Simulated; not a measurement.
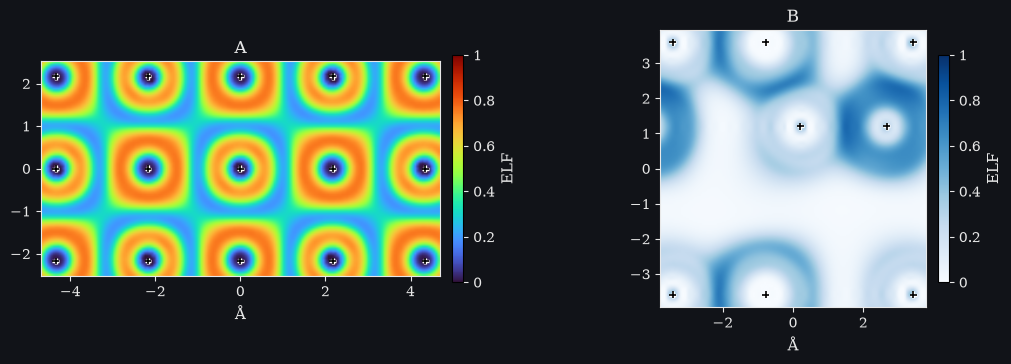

The electron localisation function of 2 systems, each on a plane through atoms (crosses mark nuclei in the plane).

All numbers below come from DFT PBEsol, scalar-relativistic, plane waves, PAW.

System 1: WC, the (001) plane of the conventional cell. Space group Fm-3m; a cell that goes back to a database of computed crystals (as listed there, or changed since), not necessarily the ambient phase.

```
W C
1.0
     4.34537    0.00000    0.00000
     0.00000    4.34537    0.00000
     0.00000    0.00000    4.34537
W C
4 4
Cartesian
  0.0000 0.0000 0.0000
  2.1727 2.1727 0.0000
  2.1727 0.0000 2.1727
  0.0000 2.1727 2.1727
  2.1727 0.0000 0.0000
  0.0000 2.1727 0.0000
  0.0000 0.0000 2.1727
  2.1727 2.1727 2.1727
```

System 2: Ga2SbAs, the (110) plane of the conventional cell. Space group P3m1.

```
Ga Sb As
1.0
     4.15091    0.00000    0.00000
    -2.07546    3.59480    0.00000
     0.00000    0.00000    6.85249
Ga Sb As
2 1 1
Direct
  0.00000 0.00000 0.48624
  0.66667 0.33333 0.01563
  0.00000 0.00000 0.87317
  0.66667 0.33333 0.37476
```

### Match each panel to its system.

Panel A is system 1, WC: the plane holds W and C. W–C (2.17 Å): the ELF peaks at about 0.75 in the valence shell of C, 0.7 Å from its nucleus, and is about 0.25 at the midpoint. Panel B is system 2, Ga2SbAs: the plane holds Ga, Sb and As. Ga–As (2.46 Å): the ELF peaks at about 0.80 between the atoms.

Wall-clock times: PBEsol single point (2 atoms), 3.1 s on one thread; PBEsol cell relaxation (4 atoms), 73 s on 2 threads. They ran on Arm Neoverse V2. Launch command of the longer: `dft run input.yaml --threads 2 --pin off --max-ram 6144MiB --backend cpu --events-out ev --progress --plain --runs-dir out`. This isn't a like-for-like benchmark. The hosts were shared, so the times are rough. The program was a development build.
